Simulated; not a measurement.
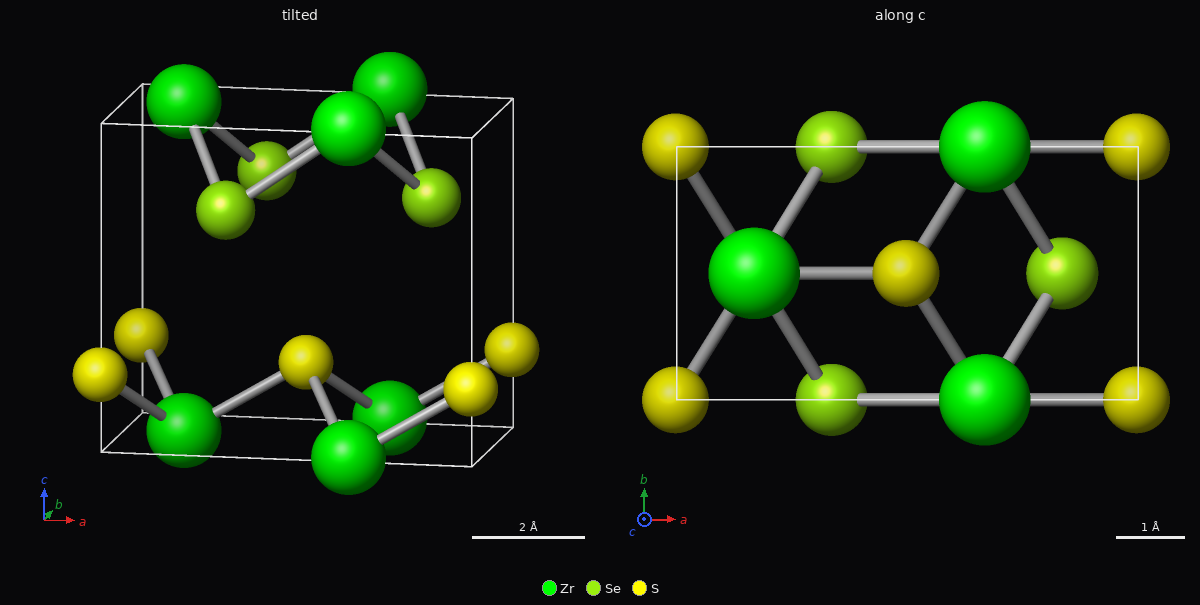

The image is a ball-and-stick drawing of a crystal, viewed slightly off an axis and along the c axis. The lines enclose the conventional unit cell; boundary atoms appear with their images.

ZrSeS, space group Cm (No. 8), a = 6.801 Å, b = 3.731 Å, c = 6.027 Å, α = 90.00°, β = 90.00°, γ = 90.00°. The model was built from a structure listed in the Materials Project. The cell was then strained or its atoms displaced on purpose. The program was used for an electronic-structure calculation on it.

This one geometry was computed with an electronic-structure code (DFT, plane waves, PAW) at three levels of theory: PBE, HSE06 and r2SCAN.

### How does the band gap change with the level of theory?

PBE: a gap of 0.71 eV, indirect; r2SCAN: a gap of 1.01 eV, indirect; HSE06: a gap of 1.42 eV, indirect.

### Collect the results in a table.

| level | cutoff (eV) | k-mesh of the run's cell | gap (eV) | pressure (GPa) |
| --- | --- | --- | --- | --- |
| PBE | 420 | 12×12×4 | 0.71 | -1.0 |
| HSE06 | 420 | 6×6×4 | 1.42 | -2.3 |
| r2SCAN | 500 | 12×12×4 | 1.01 | -1.7 |

Gaps are taken on the k-mesh, the band path or extra points of each run.

Wall time of the runs with 3 atoms in the input: PBE single point, 13 s; r2SCAN single point, 29 s; HSE06 single point, 2.9 min. They ran on 4 threads of Arm Neoverse N1. Each time covers all that its run computed. The hosts were shared, so the times are rough. The program was a development build.
